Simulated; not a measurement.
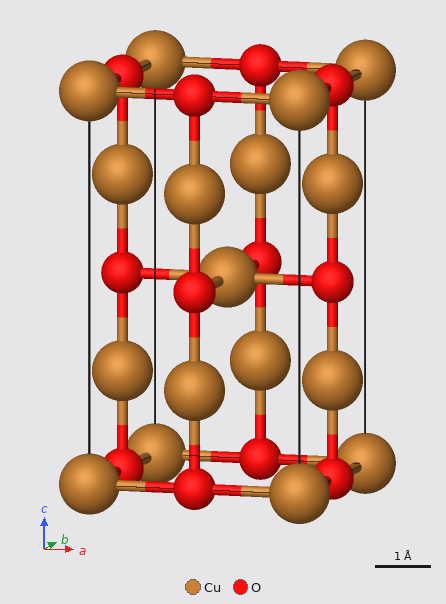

View slightly off an axis, drawn as a ball-and-stick model. Thin lines show the conventional unit cell, with boundary atoms drawn in all their periodic places. Cell: a = 4.07 Å, b = 4.07 Å, c = 7.34 Å, α = 90.00°, β = 90.00°, γ = 90.00°.

The structure was taken from a structure listed in the Materials Project. Earlier steps of the study may have refined or changed the cell and positions. The program was used for an electronic-structure calculation on it.

### Summary of the structure:

Composition: Cu₃O₂. It belongs to space group I4/mmm (No. 139) and has a body-centred tetragonal lattice. With Z = 2, the cell contains 6 Cu, 4 O. O is linked to four Cu in a distorted square planar arrangement at about 1.8 to 2.0 Å. Cu takes two kinds of site: 4d with two O in a linear arrangement at about 1.8 Å; 2a with four O in a square planar arrangement at about 2.0 Å. Some metal-metal contacts may not be counted. The bonds build a three-dimensional framework.

Setup: DFT PBE, scalar-relativistic, plane waves, PAW; a 420 eV plane-wave basis, k-points about 0.16 Å⁻¹ apart, Gaussian smearing of 0.1 eV, no spin polarisation.

### Classify it as metallic or gapped, with the value.

No gap: in this calculation bands cross the Fermi level.

### What are the atomic charges by Bader's partition?

Cu +0.61 to +0.81 e; O -1.02 e.

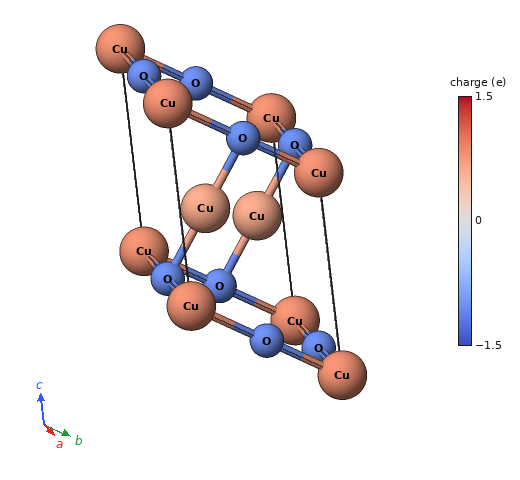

The atoms coloured by those charges. The run's cell of 5 atoms is drawn in a reduced setting, so axes and origin can differ from the first picture.

### Does the calculation find this structure at rest?

Yes. All forces vanish to within 0.01 eV/Å. The pressure is 0.0 GPa, close to zero.

The PBE single point behind this (5 atoms in its input) needed 2.3 min (wall time) on one thread of Intel Xeon at 2.7 GHz, with a peak memory of 0.96 GiB. Command: `dft run input.yaml --threads 1 --pin off --max-ram 2560MiB --backend cpu --events-out ev --progress --plain --runs-dir out`. The host was shared, so the time is rough. The program was a development build.
